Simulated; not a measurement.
## Nudged elastic band of LiMg8O8 (charge +1) (part 1 of 3)

System: LiMg8O8 (defect cell, 17 atoms in the cell, total charge +1).
Method: DFT LDA, scalar-relativistic, plane waves, PAW, PAW set soft_1, no spin polarisation.

The structure derives from an entry of the Crystallography Open Database. It belongs to a series of runs on one base structure; here: band between the two ends.

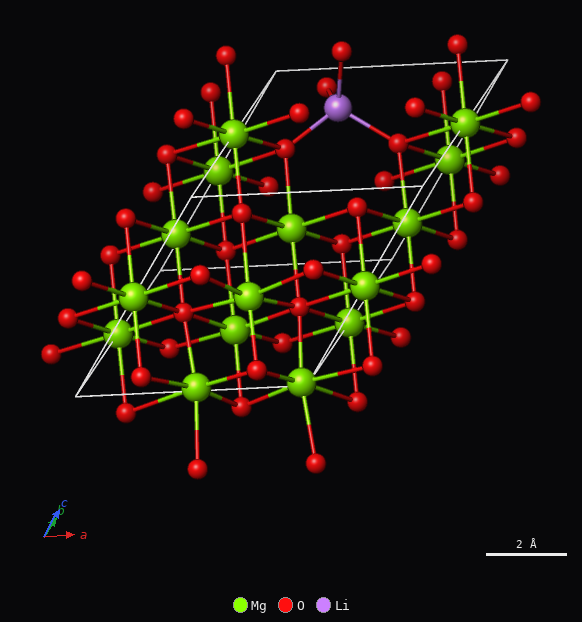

Figure 1. The input geometry (ball-and-stick view of the cell of the calculation, seen at an oblique angle; bonded neighbours outside the cell are drawn too).

## Summary

- outcome: converged
- barrier, forward: 1.666 eV
- barrier, backward: 1.666 eV
- electrons treated: 130
- hardware: 1 thread of Arm Neoverse V1, 24 GiB of memory available, shared host
- wall time: 21 min
- peak memory: 0.69 GiB

## Notes

Warnings of the run: the PAW datasets were made with another functional. The k-point mesh is coarse for a cell of this size, so the results may not be converged.

## Input
```yaml
crystal:
  lattice:
    - [0.0, 4.1948, 4.1948]
    - [4.1948, 0.0, 4.1948]
    - [4.1948, 4.1948, 0.0]
  atoms:
    - { symbol: Mg, position: [-0.03261403, 0.01121139, 0.01005547] }
    - { symbol: O, position: [0.25085854, 0.25005911, 0.24888487] }
    - { symbol: Mg, position: [0.00122897, -0.00024495, 0.49886613] }
    - { symbol: O, position: [0.2539549, 0.24168726, 0.75151632] }
    - { symbol: Mg, position: [0.00122883, 0.50001126, -0.00138636] }
    - { symbol: O, position: [0.25395589, 0.75270145, 0.24050133] }
    - { symbol: Mg, position: [0.00122874, 0.50001519, 0.49886641] }
    - { symbol: O, position: [0.25395433, 0.75270136, 0.7515158] }
    - { symbol: Mg, position: [0.51244445, 0.01121841, 0.01006364] }
    - { symbol: O, position: [0.7512974, 0.2500539, 0.24888123] }
    - { symbol: Mg, position: [0.51244538, 0.01122464, 0.46496991] }
    - { symbol: O, position: [0.75129041, 0.25004861, 0.74847453] }
    - { symbol: Mg, position: [0.51244516, 0.46613413, 0.01006538] }
    - { symbol: O, position: [0.75129652, 0.74963158, 0.24888061] }
    - { symbol: Mg, position: [0.50096652, 0.50001544, 0.49886806] }
    - { symbol: O, position: [0.74295292, 0.75269725, 0.75151319] }
    - { symbol: Li, position: [0.37620738, 0.87494048, 0.87377027] }
total_charge: 1
basis:
  ecutwfc: 420.0
kpoints:
  mp_grid: { grid: [2, 2, 2] }
hamiltonian:
  xc: lda
  pseudopotentials: { kind: paw, paw: { folder: soft_1 } }
scf:
  occupations: { method: fermi_dirac, width: 0.02 }
  lower_state_search: "off"
neb:
  images: 7
  f_tol: 0.03
  initial_path: idpp
  max_iterations: 77
  optimiser: fire
  final_atoms:
    - { symbol: Mg, position: [-0.00053556, 0.00046893, -0.00098443] }
    - { symbol: O, position: [0.24941371, 0.25043553, 0.24895673] }
    - { symbol: Mg, position: [-0.00053785, 0.0004648, 0.49927377] }
    - { symbol: O, position: [0.24940584, 0.25042943, 0.7493953] }
    - { symbol: Mg, position: [-0.0005365, 0.50071922, -0.00098504] }
    - { symbol: O, position: [0.24941235, 0.75085804, 0.24895519] }
    - { symbol: Mg, position: [0.03333406, 0.48926461, 0.48779995] }
    - { symbol: O, position: [0.25773799, 0.74780373, 0.74631114] }
    - { symbol: Mg, position: [0.49972038, 0.00046527, -0.0009855] }
    - { symbol: O, position: [0.74984773, 0.250431, 0.24895035] }
    - { symbol: Mg, position: [0.48824818, 0.03436041, 0.48779625] }
    - { symbol: O, position: [0.74676869, 0.25877808, 0.74630819] }
    - { symbol: Mg, position: [0.48825574, 0.48926734, 0.03287275] }
    - { symbol: O, position: [0.74677344, 0.74780522, 0.25727296] }
    - { symbol: Mg, position: [0.48824787, 0.48925795, 0.48779638] }
    - { symbol: O, position: [0.74676878, 0.74780203, 0.74630799] }
    - { symbol: Li, position: [0.62451595, 0.62554824, 0.62405046] }
  order_check: true
```

Launched with:
```bash
dft run input.yaml --threads 1 --pin off --max-ram 3072MiB --backend cpu --events-out ev --progress --plain --runs-dir out
```

## What the program printed
```
Warning: neb: disabling space-group detection — the band's intermediate images generally break the endpoint symmetry, so no spatial operation reduces the k-mesh or symmetrises the density, except that a semilocal band can use its path's symmetry ahead of convergence; time reversal is kept, so that k and −k are solved as one point where they differ and the mesh holds both, and exact exchange and, on two spinor components, a DFT+U term hold to it where the run has them: on two components no moment then forms, and a state that bears one, which a typed moment (crystal.atoms[].spin; refused beside efield: under a hybrid functional) reaches, can lie lower, under hf by electronvolts; crystal.symmetry.detect: false (a key that needs symmetry detection or time reversal refuses this as the deck is read) with time_reversal: false beside it drops time reversal too
Warning: [file] the record states the generating functional pbe (its physics header spells it `PBE`), which answers neither for hamiltonian.xc's functional nor for the lda family's — results may be inconsistent (PPs are generated against a specific XC)
Warning: [file] the record states the generating functional pbe (its physics header spells it `PBE`), which answers neither for hamiltonian.xc's functional nor for the lda family's — results may be inconsistent (PPs are generated against a specific XC)
Warning: [file] the record states the generating functional pbe (its physics header spells it `PBE`), which answers neither for hamiltonian.xc's functional nor for the lda family's — results may be inconsistent (PPs are generated against a specific XC)
Engine: dft, aarch64-unknown-linux-gnu
Pseudopotentials: kind: paw
Pseudopotential: Mg, paw, valence charge 10, recommended cutoff 420 eV (normal), [file]
Pseudopotential: O, paw, valence charge 6, recommended cutoff 420 eV (normal), [file]
Pseudopotential: Li, paw, valence charge 3, recommended cutoff 420 eV (normal), [file]
Functional definition: SPW92
  exchange = slater_x
  correlation = pw_c
NEB image 0
Crystal: 17 atoms, lattice volume = 147.626 Å³
Basis set: ecut = 420 eV, 2891 PW (Γ)
Bands: 82, of which v1, the nominal top of the filled ones, is band 65 counted from 1 (64 counted from 0)
Symmetry: 1 space group operations
k-points: 8
Non-local potential: Mg, projectors of the file, l = 0: 3, l = 1: 2, l = 2: 1
Non-local potential: O, projectors of the file, l = 0: 2, l = 1: 2, l = 2: 1
Non-local potential: Li, projectors of the file, l = 0: 3, l = 1: 2, l = 2: 1
PAW form: soft (Blöchl's): semilocal exchange-correlation on the pseudo side does not see the compensation charge
PAW frozen core: Mg, regenerated for the run's functional, and the local potential with it (the file was generated under x = pbe(κ = 0.804, μ = 0.2195149727645171), c = pbe(β = 0.06672455060314922))
PAW frozen core: O, regenerated for the run's functional, and the local potential with it (the file was generated under x = pbe(κ = 0.804, μ = 0.2195149727645171), c = pbe(β = 0.06672455060314922))
PAW one-centre angular grid: Mg, 110 points (default); XC on 64 Gauss nodes
PAW one-centre angular grid: O, 110 points (default); XC on 64 Gauss nodes
PAW one-centre angular grid: Li, 110 points (default); XC on 64 Gauss nodes
Initial density: superposition of atomic densities (chi_scale 0.1, normalization cell, long waves kept (reshape's long-wave potential 0.02 eV rms))
Initial wavefunctions: pseudopotential atomic-orbital guess
Functional: x = slater, c = lda
SCF iter   1: F=—  HF=-19892.611717 eV  |F-HF|=—  |Δ(HF+E_count)|=         —  Δρ=8.75e-2  dr2=7.47e0  ethr=3.10e-3  ⟨swp⟩=6.0  Hψ=2786  notcnv=0  defer=5
preconditioner: auto → Resta (q_TF=auto, 2.671 Å⁻¹)  ε∞=3.4  [insulator: Δε(μ)=4.783 eV  Ē_g=15.767 eV  σ=0.020 eV  W_gap=1.00  n_scr=58 (ndim 8)  ℏωp=24.4 eV  f_vac=0.000  D(μ)=0.00/eV (n_scr^D=0)  ε∞_Penn≈3.4]
SCF iter   2: F=—  HF=-19890.986060 eV  |F-HF|=—  |Δ(HF+E_count)|=    1.63e0  Δρ=4.34e-2  dr2=2.11e0  ethr=3.10e-3  ⟨swp⟩=2.0  Hψ=1252  notcnv=0  defer=81
SCF iter   3: F=—  HF=-19890.729502 eV  |F-HF|=—  |Δ(HF+E_count)|=   2.57e-1  Δρ=1.12e-2  dr2=1.22e-1  ethr=1.62e-3  ⟨swp⟩=3.0  Hψ=1016  notcnv=0  defer=81
SCF iter   4: F=—  HF=-19890.708699 eV  |F-HF|=—  |Δ(HF+E_count)|=   2.08e-2  Δρ=4.02e-3  dr2=1.91e-2  ethr=9.36e-5  ⟨swp⟩=2.9  Hψ=867  notcnv=0  defer=81
SCF iter   5: F=—  HF=-19890.705090 eV  |F-HF|=—  |Δ(HF+E_count)|=   3.61e-3  Δρ=9.64e-4  dr2=8.73e-4  ethr=1.47e-5  ⟨swp⟩=2.0  Hψ=938  notcnv=0  defer=81
SCF iter   6: F=—  HF=-19890.705323 eV  |F-HF|=—  |Δ(HF+E_count)|=   2.33e-4  Δρ=5.06e-4  dr2=2.69e-4  ethr=6.71e-7  ⟨swp⟩=2.0  Hψ=855  notcnv=0  defer=81
SCF iter   7: F=—  HF=-19890.705261 eV  |F-HF|=—  |Δ(HF+E_count)|=   6.15e-5  Δρ=7.07e-5  dr2=4.47e-6  ethr=2.07e-7  ⟨swp⟩=2.0  Hψ=830  notcnv=0  defer=81
SCF iter   8: F=—  HF=-19890.705261 eV  |F-HF|=—  |Δ(HF+E_count)|=   8.32e-8  Δρ=1.03e-5  dr2=9.27e-8  ethr=7.69e-11  ⟨swp⟩=3.0  Hψ=2847  notcnv=0
SCF iter   9: F=-19890.705261 eV  HF=-19890.705261 eV  |F-HF|=4.10e-9  |Δ(HF+E_count)|=   2.36e-8  Δρ=1.83e-6  dr2=7.26e-9  ethr=7.13e-11  ⟨swp⟩=2.2  Hψ=2115  notcnv=0
SCF 1 converged in 9 iterations: F = -19890.705261 eV  dr2 = 7.26e-9
  greatest PAW one-centre occupation: 1.002 electrons in one spin orbital (limit 2), on the Li atom at site 16 (counted from 0), in its partial waves of l = 0
NSCF: frozen V_eff on 8 k-points
NEB image 8
SCF iter   1: F=—  HF=-19892.611402 eV  |F-HF|=—  |Δ(HF+E_count)|=         —  Δρ=8.75e-2  dr2=7.47e0  ethr=3.10e-3  ⟨swp⟩=6.0  Hψ=2781  notcnv=0  defer=7
SCF iter   2: F=—  HF=-19890.985737 eV  |F-HF|=—  |Δ(HF+E_count)|=    1.63e0  Δρ=4.34e-2  dr2=2.10e0  ethr=3.10e-3  ⟨swp⟩=2.0  Hψ=1250  notcnv=0  defer=81
SCF iter   3: F=—  HF=-19890.729345 eV  |F-HF|=—  |Δ(HF+E_count)|=   2.56e-1  Δρ=1.12e-2  dr2=1.22e-1  ethr=1.62e-3  ⟨swp⟩=3.0  Hψ=1032  notcnv=0  defer=81
SCF iter   4: F=—  HF=-19890.708667 eV  |F-HF|=—  |Δ(HF+E_count)|=   2.07e-2  Δρ=4.02e-3  dr2=1.90e-2  ethr=9.39e-5  ⟨swp⟩=2.9  Hψ=869  notcnv=0  defer=81
SCF iter   5: F=—  HF=-19890.705079 eV  |F-HF|=—  |Δ(HF+E_count)|=   3.59e-3  Δρ=9.61e-4  dr2=8.68e-4  ethr=1.46e-5  ⟨swp⟩=2.0  Hψ=938  notcnv=0  defer=81
SCF iter   6: F=—  HF=-19890.705308 eV  |F-HF|=—  |Δ(HF+E_count)|=   2.29e-4  Δρ=5.08e-4  dr2=2.71e-4  ethr=6.67e-7  ⟨swp⟩=2.0  Hψ=855  notcnv=0  defer=81
SCF iter   7: F=—  HF=-19890.705248 eV  |F-HF|=—  |Δ(HF+E_count)|=   6.05e-5  Δρ=7.01e-5  dr2=4.41e-6  ethr=2.08e-7  ⟨swp⟩=2.0  Hψ=830  notcnv=0  defer=81
SCF iter   8: F=—  HF=-19890.705247 eV  |F-HF|=—  |Δ(HF+E_count)|=   2.52e-7  Δρ=1.01e-5  dr2=8.97e-8  ethr=7.69e-11  ⟨swp⟩=3.0  Hψ=2846  notcnv=0
SCF iter   9: F=-19890.705247 eV  HF=-19890.705247 eV  |F-HF|=4.28e-9  |Δ(HF+E_count)|=   2.31e-8  Δρ=1.82e-6  dr2=7.26e-9  ethr=6.90e-11  ⟨swp⟩=2.0  Hψ=2069  notcnv=0
SCF 2 converged in 9 iterations: F = -19890.705247 eV  dr2 = 7.26e-9
NSCF: frozen V_eff on 8 k-points
NEB end point (image 0): max|allowed force component| = 1.192e-2 eV/Å (the criterion of neb.relax_end_points is 1.000e-2)
NEB end point (image 8): max|allowed force component| = 1.364e-2 eV/Å (the criterion of neb.relax_end_points is 1.000e-2)
NEB image 1
SCF iter   1: F=—  HF=-19892.158213 eV  |F-HF|=—  |Δ(HF+E_count)|=         —  Δρ=8.77e-2  dr2=7.33e0  ethr=3.10e-3  ⟨swp⟩=6.0  Hψ=2788  notcnv=0  defer=6
[...]
preconditioner: auto → Resta (q_TF=auto, 2.671 Å⁻¹)  ε∞=3.4  [insulator: Δε(μ)=4.688 eV  Ē_g=15.722 eV  σ=0.020 eV  W_gap=1.00  n_scr=58 (ndim 8)  ℏωp=24.4 eV  f_vac=0.000  D(μ)=0.00/eV (n_scr^D=0)  ε∞_Penn≈3.4]
  greatest PAW one-centre occupation: 1.001 electrons in one spin orbital (limit 2), on the Li atom at site 16 (counted from 0), in its partial waves of l = 0
NEB image 2
Initial density: superposition of atomic densities (chi_scale 0.1, normalization cell, long waves kept (reshape's long-wave potential 0.03 eV rms))
preconditioner: auto → Resta (q_TF=auto, 2.671 Å⁻¹)  ε∞=3.4  [insulator: Δε(μ)=4.552 eV  Ē_g=15.655 eV  σ=0.020 eV  W_gap=1.00  n_scr=58 (ndim 8)  ℏωp=24.4 eV  f_vac=0.000  D(μ)=0.00/eV (n_scr^D=0)  ε∞_Penn≈3.4]
NEB image 3
Initial density: superposition of atomic densities (chi_scale 0.1, normalization cell, long waves kept (reshape's long-wave potential 0.04 eV rms))
preconditioner: auto → Resta (q_TF=auto, 2.671 Å⁻¹)  ε∞=3.5  [insulator: Δε(μ)=4.445 eV  Ē_g=15.603 eV  σ=0.020 eV  W_gap=1.00  n_scr=58 (ndim 8)  ℏωp=24.4 eV  f_vac=0.000  D(μ)=0.00/eV (n_scr^D=0)  ε∞_Penn≈3.5]
NEB image 4
preconditioner: auto → Resta (q_TF=auto, 2.671 Å⁻¹)  ε∞=3.5  [insulator: Δε(μ)=4.409 eV  Ē_g=15.584 eV  σ=0.020 eV  W_gap=1.00  n_scr=58 (ndim 8)  ℏωp=24.4 eV  f_vac=0.000  D(μ)=0.00/eV (n_scr^D=0)  ε∞_Penn≈3.5]
NEB image 5
NEB image 6
NEB image 7
NEB iter   1: max|band force component| = 3.450e0 eV/Å  barrier→ = 2.6076 eV  barrier← = 2.6076 eV  Δτ_max = 0.0567 Å  (76 SCF iters)
NEB image 1
Initial density: handed on by an earlier stage of this run
Initial wavefunctions: those handed on with the density
preconditioner: auto → Resta (q_TF=auto, 2.671 Å⁻¹)  ε∞=3.4  [insulator: Δε(μ)=4.945 eV  Ē_g=15.842 eV  σ=0.020 eV  W_gap=1.00  n_scr=58 (ndim 8)  ℏωp=24.4 eV  f_vac=0.000  D(μ)=0.00/eV (n_scr^D=0)  ε∞_Penn≈3.4]
NEB image 2
preconditioner: auto → Resta (q_TF=auto, 2.671 Å⁻¹)  ε∞=3.4  [insulator: Δε(μ)=4.874 eV  Ē_g=15.782 eV  σ=0.020 eV  W_gap=1.00  n_scr=58 (ndim 8)  ℏωp=24.4 eV  f_vac=0.000  D(μ)=0.00/eV (n_scr^D=0)  ε∞_Penn≈3.4]
NEB image 3
preconditioner: auto → Resta (q_TF=auto, 2.671 Å⁻¹)  ε∞=3.4  [insulator: Δε(μ)=4.809 eV  Ē_g=15.726 eV  σ=0.020 eV  W_gap=1.00  n_scr=58 (ndim 8)  ℏωp=24.4 eV  f_vac=0.000  D(μ)=0.00/eV (n_scr^D=0)  ε∞_Penn≈3.4]
NEB image 4
preconditioner: auto → Resta (q_TF=auto, 2.671 Å⁻¹)  ε∞=3.4  [insulator: Δε(μ)=4.781 eV  Ē_g=15.702 eV  σ=0.020 eV  W_gap=1.00  n_scr=58 (ndim 8)  ℏωp=24.4 eV  f_vac=0.000  D(μ)=0.00/eV (n_scr^D=0)  ε∞_Penn≈3.4]
NEB image 5
NEB image 6
NEB image 7
preconditioner: auto → Resta (q_TF=auto, 2.671 Å⁻¹)  ε∞=3.4  [insulator: Δε(μ)=4.945 eV  Ē_g=15.841 eV  σ=0.020 eV  W_gap=1.00  n_scr=58 (ndim 8)  ℏωp=24.4 eV  f_vac=0.000  D(μ)=0.00/eV (n_scr^D=0)  ε∞_Penn≈3.4]
NEB iter   2: max|band force component| = 1.520e0 eV/Å  barrier→ = 2.1714 eV  barrier← = 2.1714 eV  Δτ_max = 0.0791 Å  (45 SCF iters)
[... from here on the SCF iterations and repeated set-up lines of each step are left out, up to the last step ...]
NEB image 1
NEB image 2
NEB image 3
NEB image 4
NEB image 5
NEB image 6
NEB image 7
NEB iter   3: max|band force component| = 8.516e-1 eV/Å  barrier→ = 1.9347 eV  barrier← = 1.9346 eV  Δτ_max = 0.0563 Å  (50 SCF iters)
NEB image 1
NEB image 2
NEB image 3
NEB image 4
NEB image 5
NEB image 6
NEB image 7
NEB iter   4: max|band force component| = 1.994e0 eV/Å  barrier→ = 1.9373 eV  barrier← = 1.9373 eV  Δτ_max = 0.0075 Å  (49 SCF iters)
NEB image 1
NEB image 2
NEB image 3
NEB image 4
NEB image 5
NEB image 6
NEB image 7
NEB iter   5: max|band force component| = 1.744e0 eV/Å  barrier→ = 1.8958 eV  barrier← = 1.8958 eV  Δτ_max = 0.0141 Å  (36 SCF iters)
NEB image 1
NEB image 2
NEB image 3
NEB image 4
NEB image 5
NEB image 6
NEB image 7
NEB iter   6: max|band force component| = 1.281e0 eV/Å  barrier→ = 1.8318 eV  barrier← = 1.8317 eV  Δτ_max = 0.0190 Å  (40 SCF iters)
NEB image 1
NEB image 2
NEB image 3
NEB image 4
NEB image 5
NEB image 6
NEB image 7
NEB iter   7: max|band force component| = 6.708e-1 eV/Å  barrier→ = 1.7733 eV  barrier← = 1.7732 eV  Δτ_max = 0.0215 Å  (40 SCF iters)
NEB image 1
NEB image 2
NEB image 3
NEB image 4
NEB image 5
NEB image 6
NEB image 7
NEB iter   8: max|band force component| = 3.633e-1 eV/Å  barrier→ = 1.7435 eV  barrier← = 1.7435 eV  CI = image 4  Δτ_max = 0.0203 Å  (40 SCF iters)
NEB image 1
NEB image 2
NEB image 3
NEB image 4
NEB image 5
NEB image 6
NEB image 7
NEB iter   9: max|band force component| = 5.728e-1 eV/Å  barrier→ = 1.7472 eV  barrier← = 1.7472 eV  CI = image 4  Δτ_max = 0.0006 Å  (40 SCF iters)
NEB image 1
NEB image 2
NEB image 3
NEB image 4
NEB image 5
NEB image 6
NEB image 7
NEB iter  10: max|band force component| = 5.530e-1 eV/Å  barrier→ = 1.7461 eV  barrier← = 1.7461 eV  CI = image 4  Δτ_max = 0.0011 Å  (24 SCF iters)
NEB image 1
NEB image 2
NEB image 3
NEB image 4
NEB image 5
NEB image 6
NEB image 7
NEB iter  11: max|band force component| = 5.140e-1 eV/Å  barrier→ = 1.7440 eV  barrier← = 1.7440 eV  CI = image 4  Δτ_max = 0.0017 Å  (28 SCF iters)
NEB image 1
NEB image 2
NEB image 3
NEB image 4
NEB image 5
NEB image 6
NEB image 7
NEB iter  12: max|band force component| = 4.572e-1 eV/Å  barrier→ = 1.7412 eV  barrier← = 1.7412 eV  CI = image 4  Δτ_max = 0.0021 Å  (28 SCF iters)
NEB image 1
NEB image 2
NEB image 3
NEB image 4
NEB image 5
NEB image 6
NEB image 7
NEB iter  13: max|band force component| = 3.847e-1 eV/Å  barrier→ = 1.7379 eV  barrier← = 1.7379 eV  CI = image 4  Δτ_max = 0.0025 Å  (28 SCF iters)
NEB image 1
NEB image 2
NEB image 3
NEB image 4
NEB image 5
NEB image 6
NEB image 7
NEB iter  14: max|band force component| = 3.052e-1 eV/Å  barrier→ = 1.7346 eV  barrier← = 1.7345 eV  CI = image 4  Δτ_max = 0.0029 Å  (28 SCF iters)
NEB image 1
NEB image 2
NEB image 3
NEB image 4
NEB image 5
NEB image 6
NEB image 7
NEB iter  15: max|band force component| = 2.617e-1 eV/Å  barrier→ = 1.7314 eV  barrier← = 1.7314 eV  CI = image 4  Δτ_max = 0.0034 Å  (29 SCF iters)
NEB image 1
NEB image 2
NEB image 3
NEB image 4
NEB image 5
NEB image 6
NEB image 7
NEB iter  16: max|band force component| = 2.403e-1 eV/Å  barrier→ = 1.7285 eV  barrier← = 1.7285 eV  CI = image 4  Δτ_max = 0.0039 Å  (31 SCF iters)
```
